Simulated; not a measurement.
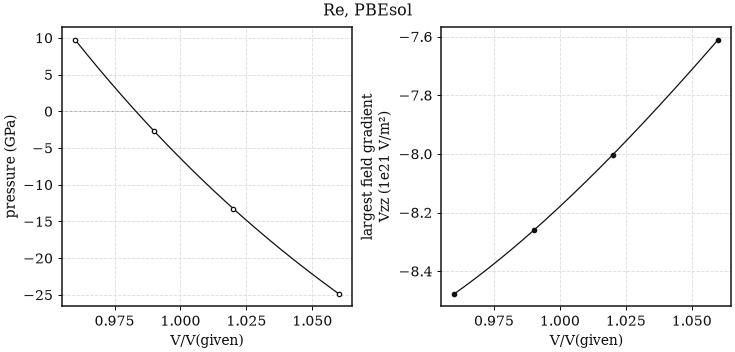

The figure shows the pressure and largest field gradient Vzz against V/V(given) for Re, space group R-3m (No. 166).

Cell as given: a = 6.887 Å, b = 6.887 Å, c = 6.887 Å, α = 23.19°, β = 23.19°, γ = 23.19°; 3 atoms.

How it was computed, with an electronic-structure code: periodic Kohn-Sham DFT of a crystal at fixed atoms, scaled to the stated factor times the given cell; pressure positive in compression. Level: PBEsol.

method all-electron PAW; relativity scalar; k mesh 15×15×15; occupations Fermi–Dirac; smearing width 0.05 eV; nucleus Gaussian.

V(given) is 14.81 Å³/atom.

Give the values behind the plot as a table.

```
V/V(given)  pressure (GPa)  largest field gradient Vzz (1e21 V/m²)
      0.96             9.8                                  -8.477
      0.99            -2.7                                  -8.261
      1.02           -13.2                                  -8.003
      1.06           -24.8                                  -7.610
```

Keep in mind: field gradient without spin-orbit coupling on heavy atoms; no gap: field gradients move with the k mesh; no spin-orbit coupling on heavy atoms; the atomic fractions, and in a volume scan the shape, are frozen while scaling, which makes layered, chain and framework solids too stiff.

Cost: 4 timed runs behind this (inputs of 3 atoms) took 3.5 to 4 min of wall time each, on one thread of Arm Neoverse V2. Launch command: `dft run input.yaml --threads 1 --pin off --max-ram 6144MiB --backend cpu --events-out ev --progress --plain --runs-dir out`. The hosts were shared, so the times are rough. The program was a development build.
